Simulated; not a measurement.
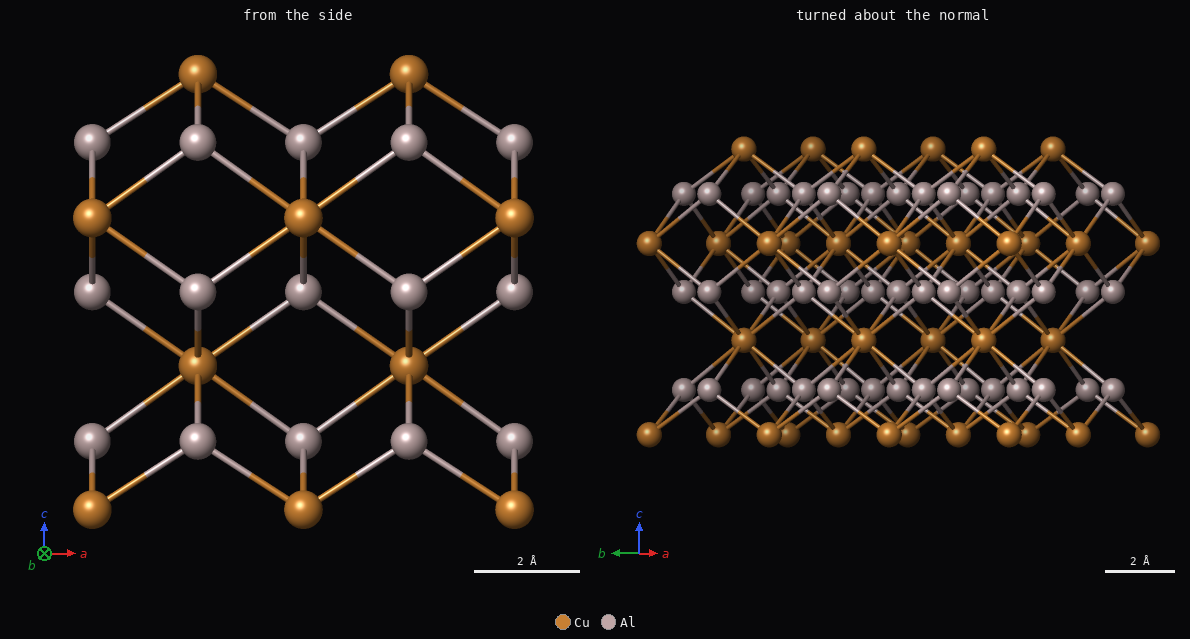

A ball-and-stick picture of a periodic slab, seen from the side and turned about the normal. The surface normal points up in side views; the vacuum is left out. 2×3 cells are drawn in the plane, with atoms at the edges repeated.

The cell holds 6 Al, 4 Cu. The slab was cut from bulk Al2Cu (Fm-3m).

Question: Are the two faces alike, and what ends them?

Answer: The top face ends in Cu, the bottom face in Cu. The two faces are alike.

Question: Read the thickness off the scale bar.

Answer: About 8 Å from the lowest to the highest atom.

Question: Count the planes and say what each contains, starting at the top.

Answer: Seven planes: Cu / Al / Cu / Al / Cu / Al / Cu.

Question: Index the surface.

Answer: (0 0 1).

The initial geometry was a structure based on an entry of the Materials Project, from which, or from its relaxed cell, a slab was cut. The atoms were relaxed in a fixed cell with DFT r2SCAN, scalar-relativistic, plane waves, PAW.

Run time: the r2SCAN relaxation behind this (10 atoms in its input) took 2.1 min (wall time) on 2 threads of Intel Xeon Platinum 8488C (Sapphire Rapids), with a peak memory of 1.4 GiB. The host was shared, so the time is rough. The program was a development build.
